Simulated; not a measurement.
Run report: CoSi$_{2}$, single-point calculation

System: CoSi$_{2}$ (3 atoms in the cell).
Method: DFT r2SCAN, scalar-relativistic, plane waves, PAW, no spin polarisation.

The structure derives from a Materials Project entry. It belongs to a series of runs on one base structure; here: band edges of the strained film's bulk. Figures and captions count atoms from 1; the log counts them from 0 in places.

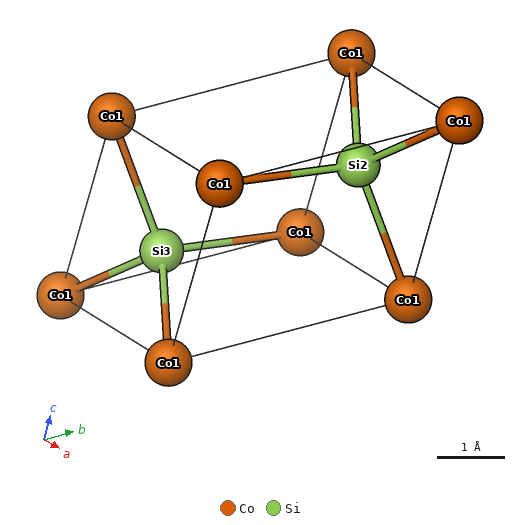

The structure as given in the input (ball-and-stick view of the reduced cell, seen slightly off an axis; atoms are numbered from 1 in the order of the input).

## The input
```yaml
crystal:
  lattice:
    - [3.8492742244, 2.6807e-06, 0.0059788128]
    - [-1.9246347906, 3.3335706049, -0.0059788128]
    - [-1.920004955, 1.1085153776, 3.0173031139]
  atoms:
    - { symbol: Co, position: [0.0, 0.0, 0.0] }
    - { symbol: Si, position: [0.7458816676, 0.2541183324, 0.2394197014] }
    - { symbol: Si, position: [0.2541183324, 0.7458816676, 0.7605802986] }
basis:
  ecutwfc: 500
kpoints:
  mp_grid: { grid: [9, 9, 12] }
hamiltonian:
  xc: r2scan
scf:
  occupations: { method: gaussian, width: 0.1 }
output:
  forces: true
  stress: true
  eigenvalues: true
  write_density: true
  write_potential: true
  elf: true
  volumetric_format: npy
```

Run as:
```bash
dft run input.yaml --threads 8 --pin off --max-ram 20480MiB --backend cpu --events-out ev --progress --plain --runs-dir out
```

## What the program printed
```
Engine: dft, x86_64-unknown-linux-gnu
Pseudopotentials: kind: paw
Pseudopotential: Co, paw, valence charge 17, recommended cutoff 500 eV (meta_gga), Co.paw
Pseudopotential: Si, paw, valence charge 4, recommended cutoff 500 eV (meta_gga), Si.paw
Functional definition: r2SCAN
  parameter k0 = 0.174
  parameter k1 = 0.065
  parameter a1 = 4.9479
  exchange = r2scan_x(k0 = k0, k1 = k1, a1 = a1)
  correlation = r2scan_c
Crystal: 3 atoms, lattice volume = 38.769 Å³
Basis set: ecut = 500 eV, 959 PW (Γ), exchange–correlation on 120×120×120 points (64 copies of the dense FFT grid, shifted against one another)
Bands: 17, of which v1, the nominal top of the filled ones, is band 13 counted from 1 (12 counted from 0)
Symmetry: 4 space group operations
Space group: C2/m (ITA 12), of the structure as read, at distance tolerance 3.4e-5 Å
k-points: 275 of 972
Non-local potential: Co, projectors of the file, l = 0: 3, l = 1: 2, l = 2: 3, l = 3: 1
Non-local potential: Si, projectors of the file, l = 0: 2, l = 1: 2, l = 2: 2
PAW form: soft (Blöchl's): semilocal exchange-correlation on the pseudo side does not see the compensation charge
PAW frozen core: Co, regenerated for the run's functional (the file was generated under x = pbe(κ = 0.804, μ = 0.2195149727645171), c = pbe(β = 0.06672455060314922))
PAW frozen core: Si, regenerated for the run's functional (the file was generated under x = pbe(κ = 0.804, μ = 0.2195149727645171), c = pbe(β = 0.06672455060314922))
PAW one-centre angular grid: Co, 590 points (default); XC on 160 Gauss nodes
PAW one-centre angular grid: Si, 302 points (default); XC on 160 Gauss nodes
Initial density: superposition of atomic densities (neutral atoms: chi_scale 0, normalization atom), corrected by the library's trained network
Initial wavefunctions: pseudopotential atomic-orbital guess
Functional: x = r2scan, c = r2scan; τ floored in thin density (d = 2e-4 eV/Å³)
SCF iter   1: F=—  HF=-6410.770782 eV  |F-HF|=—  |Δ(HF+E_count)|=         —  Δρ=1.89e-2  dr2=1.08e-1  dr2_τ=6.28e-2  ethr=1.77e-3  ⟨swp⟩=5.4  Hψ=24848  notcnv=0
preconditioner: auto → Kerker (q_TF=auto, 2.536 Å⁻¹)  [metal: Δε(μ)=0.004 eV  Ē_g=8.662 eV  σ=0.100 eV  W_gap=0.02  n_scr=14 (ndim 8)  ℏωp=24.6 eV  f_vac=0.002  D(μ)=1.19/eV (n_scr^D=14)]
SCF iter   2: F=—  HF=-6410.854678 eV  |F-HF|=—  |Δ(HF+E_count)|=   8.39e-2  Δρ=2.02e-2  dr2=9.55e-2  dr2_τ=5.94e-4  ethr=4.34e-4  ⟨swp⟩=2.9  Hψ=11288  notcnv=0  defer=87
SCF iter   3: F=—  HF=-6410.843530 eV  |F-HF|=—  |Δ(HF+E_count)|=   1.11e-2  Δρ=6.53e-3  dr2=1.40e-2  dr2_τ=7.07e-5  ethr=3.82e-4  ⟨swp⟩=2.0  Hψ=6857  notcnv=0  defer=87
SCF iter   4: F=—  HF=-6410.842590 eV  |F-HF|=—  |Δ(HF+E_count)|=   9.40e-4  Δρ=1.71e-3  dr2=7.57e-4  dr2_τ=3.95e-5  ethr=5.61e-5  ⟨swp⟩=1.2  Hψ=4888  notcnv=0  defer=87
SCF iter   5: F=—  HF=-6410.842577 eV  |F-HF|=—  |Δ(HF+E_count)|=   1.37e-5  Δρ=1.40e-3  dr2=4.92e-4  dr2_τ=4.06e-5  ethr=3.03e-6  ⟨swp⟩=2.3  Hψ=6915  notcnv=0  defer=87
SCF iter   6: F=—  HF=-6410.842536 eV  |F-HF|=—  |Δ(HF+E_count)|=   4.06e-5  Δρ=3.49e-4  dr2=2.47e-5  dr2_τ=1.83e-6  ethr=1.97e-6  ⟨swp⟩=2.3  Hψ=6379  notcnv=0  defer=87
SCF iter   7: F=—  HF=-6410.842535 eV  |F-HF|=—  |Δ(HF+E_count)|=   1.32e-6  Δρ=8.09e-5  dr2=1.03e-6  dr2_τ=1.34e-7  ethr=9.86e-8  ⟨swp⟩=2.2  Hψ=7307  notcnv=0  defer=87
SCF iter   8: F=—  HF=-6410.842536 eV  |F-HF|=—  |Δ(HF+E_count)|=   1.04e-6  Δρ=3.36e-5  dr2=2.93e-7  dr2_τ=2.22e-8  ethr=4.13e-9  ⟨swp⟩=2.0  Hψ=8014  notcnv=0  defer=87
SCF iter   9: F=-6410.842536 eV  HF=-6410.842536 eV  |F-HF|=3.28e-9  |Δ(HF+E_count)|=   2.46e-8  Δρ=5.13e-6  dr2=5.99e-9  dr2_τ=7.81e-10  ethr=4.00e-10  ⟨swp⟩=9.4  Hψ=28081  notcnv=0
SCF 1 converged in 9 iterations: F = -6410.842536 eV  dr2 = 5.99e-9
  greatest PAW one-centre occupation: 1.002 electrons in one spin orbital (limit 2), on the Co atom at site 0 (counted from 0), in its partial waves of l = 1
SCF converged after 9 iterations
Free energy (F): -6410.842536 eV
Harris-Foulkes:  -6410.842536 eV  (|F-HF|=3.28e-9)
Internal energy: -6410.836132 eV  (E = F + TS)
E sigma→0 (E₀):  -6410.839334 eV
Entropy (-TS):   -0.006404 eV (-2.135 meV/atom)
Fermi energy:    12.613220 eV
--- Per-component energies (eV) ---
  E_band       = -311.378315
  E_kinetic    = 547.705499
  E_local      = -4111.193982  (includes V_loc(G=0)·N_el)
  E_nonlocal   = 501.502551
  E_hartree    = 1791.739797
  E_xc         = -264.940439
  E_vxc        = -336.886304  (∫ρ·V_xc dr)
  E_paw        = -2563.767708  (= ΣΔE_a)
  E_vpaw       = -515.546321  (= ΣTr[D̂ρ^β])
  E_aug_tail   = 0.000053  (compensation charges beyond the density's cutoff)
  E_vtau       = 19.560670  (kinetic-family band-sum trace: ∫τ·v_τ [+ j·A + Jᵃ·Aᵃ] dr)
  E_ewald      = -2311.433832
  E_core_change = -0.448072  (= ΣΔE_core)
  E_smearing   = -0.006404  (= −TS)
  E_closure    = 0.000000  (closes the sum)
  Σ components = -6410.842536   (vs F -6410.842536, Δ=0.00e0)
--- Forces (eV/Å), atoms counted from 1 ---
  atom   1  Co     0.00000000    -0.00000000     0.00000000
  atom   2  Si    -0.00136415     0.00078759     0.00041591
  atom   3  Si     0.00136415    -0.00078759    -0.00041591
  max |Σ_I F_I| component: 0.00e0 eV/Å
--- Stress (GPa, compression-positive) ---
       -8.700261       0.040795       0.000446
        0.040795      -8.653155      -0.000257
        0.000446      -0.000257      -0.007792
  P = ⅓ Tr σ = -5.7871 GPa (-57.871 kbar)
--- Band table (eV; the first three rows and the last of 275) ---
  k-point 0: bands = ["-85.5389", "-47.4074", "-47.4068", "-47.3887", "-1.0869", "8.3431", "8.3659", "8.5918", "10.6559", "10.6679", "13.6849", "15.9175", "15.9528", "16.1037", "16.1318", "16.4878", "16.8710"]
  k-point 1: bands = ["-85.5389", "-47.4075", "-47.4069", "-47.3889", "-0.9709", "8.3281", "8.3823", "8.4038", "10.6190", "10.6305", "13.8820", "14.9740", "15.2510", "15.2858", "16.7682", "16.7936", "18.2252"]
  k-point 2: bands = ["-85.5389", "-47.4076", "-47.4070", "-47.3894", "-0.6252", "7.6279", "8.4902", "8.5069", "10.5385", "10.5480", "13.2719", "14.4939", "14.5180", "14.5607", "16.9355", "16.9606", "17.7629"]
  k-point 274: bands = ["-85.5388", "-47.4087", "-47.4083", "-47.3901", "2.1965", "5.9470", "6.5029", "8.5320", "8.7719", "10.6495", "10.9309", "11.2681", "11.4163", "14.4732", "16.1889", "20.6065", "21.7260"]
```

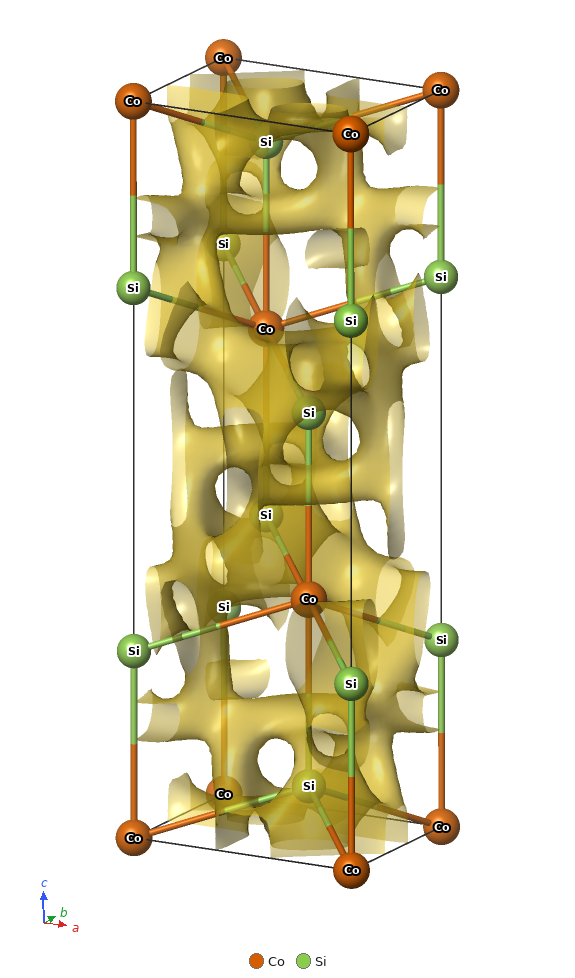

Isosurface of the electron localisation function at 0.6 (yellow), seen slightly off an axis. Only the valence region is drawn (cores and ρ < 0.01 e/Å³ removed). Sticks mark near contacts. The outline is the cell set on symmetry axes. Values along some short contacts: Co–Si (2.30 Å): the ELF is about 0.55 at the midpoint. Co–Si (2.34 Å): the ELF is about 0.50 at the midpoint. In a PAW calculation such maps are meaningful between the atoms, not at the nuclei.

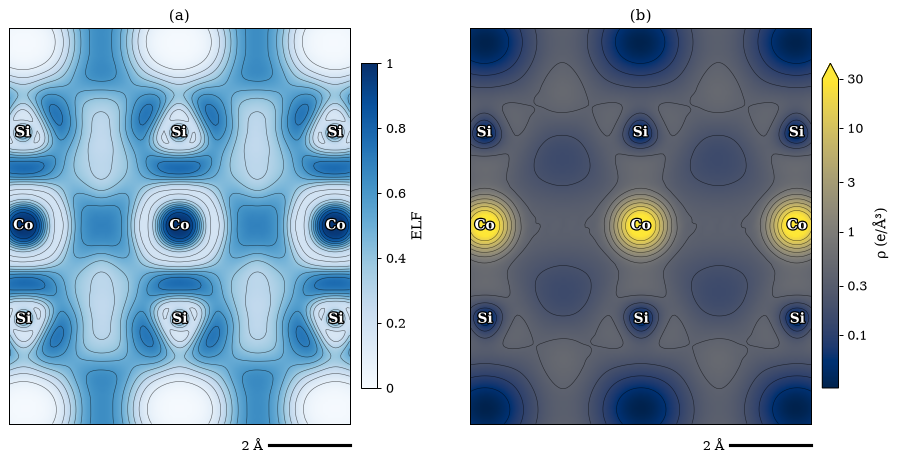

(a) electron localisation function; (b) valence electron density on the (100) plane of the conventional cell. The plane passes through Co and Si nuclei. Co–Si (2.30 Å): ρ is about 0.51 e/Å³ halfway; the ELF is about 0.55 at the midpoint. Away from the nuclei the density in this plane falls to 0.03 e/Å³ at its lowest. The strong features right at Co lie inside the PAW spheres (semicore, d or f shells) and say nothing about bonding.

## Results in brief

```tsv
quantity	value
outcome	converged
space group (tolerance 0.01 Å)	R-3m (166)
electrons treated	25
free energy	−6410.8425 eV
Fermi energy	12.613 eV
gap on the k-point mesh	none (metallic)
pressure	−5.79 GPa
largest force (length of the vector)	0.002 eV/Å
hardware	8 threads of Intel Xeon @ 2.10GHz (Emerald Rapids), 189 GiB of memory available, shared host
wall time	23 s (CPU time 48 s)
peak memory	0.67 GiB
```

## Notes

The run has no spin polarisation, so a magnetic state may lie lower.
